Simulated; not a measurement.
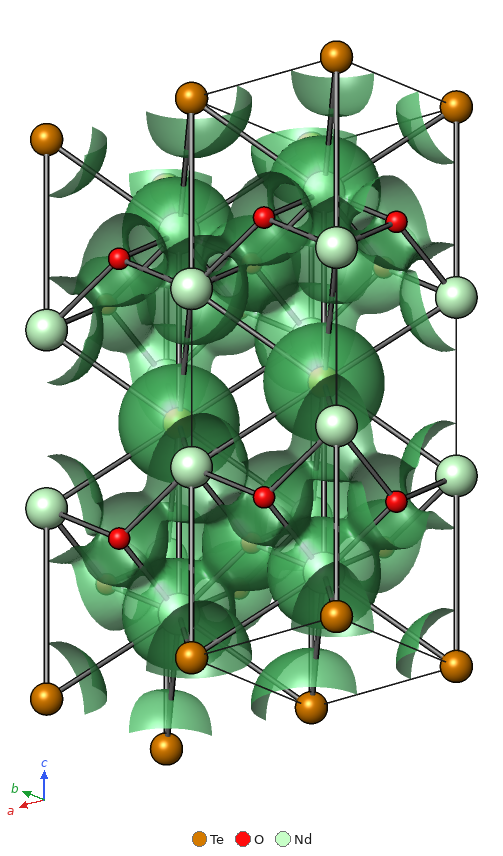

The picture shows: Nd₂TeO₂. Isosurface of the valence charge density (pseudo) at 0.3 e/Å³ (green), seen at an oblique angle. Sticks mark near contacts.

Space group I4/mmm; computed pressure about 3 GPa in this cell; the SCF solution may not be the lowest one; Hubbard U of 4.6 eV on Nd f only; spin-polarised.

Theory: DFT, PBE+U, PAW, plane waves, scalar-relativistic.

In a PAW calculation such maps are meaningful between the atoms, not at the nuclei.

Which contacts does the surface bridge?

Answer. At this value the density is joined into sheets; it holds about 85 % of the electrons treated as valence (semicore included). It bridges the sampled Nd–O (2.32 Å) contacts, where the density stays above the isovalue. It is pinched off along the sampled Nd–Te (3.50 Å) contacts. On the grid the lowest density along these lines, outside the cores, is 0.47 e/Å³ (Nd–O, 2.32 Å) and 0.12 e/Å³ (Nd–Te, 3.50 Å).

Cost: the run behind this (5 atoms in its input) took 8.6 min on 2 threads of Arm Neoverse V1, with a peak memory of 3.4 GiB. Command: `dft run input.yaml --threads 2 --pin off --max-ram 5120MiB --backend cpu --events-out ev --progress --plain --runs-dir out`. The host was shared, and the program was a development build.
